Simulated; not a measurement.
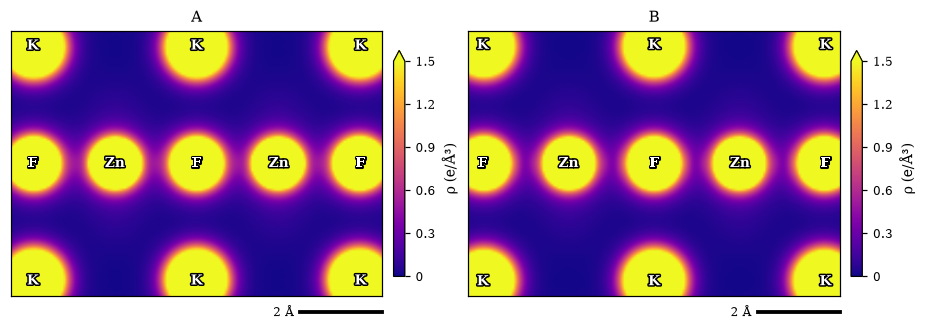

KZnF3. The valence charge density (pseudo) of two cells that differ in size and shape, on the (011̄) plane of each (indices in the axes of the calculation cell), at one length scale and on one colour scale; one has 13.1 and the other 13.8 Å³ an atom.

Computed with DFT PBEsol, scalar-relativistic, plane waves, PAW.

The larger cell:

```
K Zn F
1.0
     4.17350    0.00000    0.00000
     0.00000    4.17350    0.00000
     0.00000    0.00000    3.96784
K Zn F
1 1 3
Direct
  0.00000 0.00000 0.00000
  0.50000 0.50000 0.50000
  0.00000 0.50000 0.50000
  0.50000 0.00000 0.50000
  0.50000 0.50000 0.00000
```

The smaller cell: a = 3.991 Å, b = 3.991 Å, c = 4.102 Å, α = 90.00°, β = 90.00°, γ = 90.00°.

Which panel shows the smaller cell, and what does the compression change?

Panel A is the smaller cell, by 5 % in volume. From the larger cell to the smaller, one Zn–F contact goes from 2.09 to 2.00 Å, and the density at its midpoint from 0.37 to 0.52 e/Å³; the pressure goes from −2.5 to 1.6 GPa; the Kohn–Sham gap goes from 3.5 eV to 3.7 eV.

Of two timed runs behind this (PBEsol cell relaxation; inputs of 5 atoms), the shorter needed 26 s of wall time and the longer 27 s, on one thread of Arm Neoverse V2. Launch command: `dft run input.yaml --threads 1 --pin off --max-ram 2560MiB --backend cpu --events-out ev --progress --plain --runs-dir out`. The hosts were shared, and the program was a development build.
